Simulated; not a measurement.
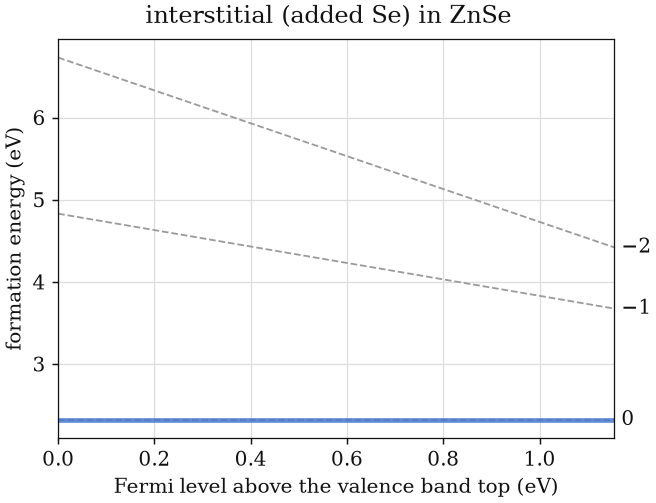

**Figure.** Formation energy of each charge state against the Fermi level for interstitial (added Se) in ZnSe. The thick line follows the lowest charge state; the axis spans the host's computed gap.

Of the charges run, 0 is the lowest at every Fermi level in the gap, so no transition level between them lies inside it. Of the charges run, the lowest is 0 at the valence band top, 0 at mid-gap and 0 at the conduction band bottom, 1.16 eV higher. With the Fermi level at mid-gap the formation energy is 2.3 eV against the elements' standard states.

Method: charge states of a point defect in a periodic supercell, each relaxed, energies over the elements' standard states with the Fermi level at the host's valence band top, point-charge and potential alignment terms added, no band filling term, levels over that top; plane waves with PAW datasets; energies extrapolated to zero smearing. Level: PBE, allowed.

host atoms in supercell 32; wave cutoff 420 eV; k mesh 2×2×2; occupations Gaussian; smearing width 0.01 eV; k shift (0.5, 0.5, 0.5) (mesh steps); start displacement 0.06 Å; defect kind interstitial; added element Se; defect place (0.5, 0.5, 0.5) (fraction of the host cell vector); host gap 1.155 eV; static dielectric xx yy zz (10.79, 10.79, 10.79).

Cell as given: a = 4.053 Å, b = 4.053 Å, c = 4.053 Å, α = 60.00°, β = 60.00°, γ = 60.00°; 2 atoms.

Keep in mind: a crossing between the sampled k points may be missed; bands overlap; charged cell in a neutralising background; coarse k mesh; potential alignment in doubt; random start near the defect, other minima possible; small supercell; starting moments lost.

Wall-clock times: PBE single point (32 atoms), 12 s on 4 threads of Intel Xeon Platinum 8488C (Sapphire Rapids); PBE relaxation (3 runs, 33 atoms), 15 to 28 min each on 4 threads of Intel Xeon at 2.5 GHz (Skylake/Cascade Lake). Launch command: `dft run input.yaml --threads 4 --pin off --max-ram 10240MiB --backend cpu --events-out ev --progress --plain --runs-dir out`. The times give a sense of scale, and aren't a controlled comparison. The machines were shared with other jobs. The program was a development build.
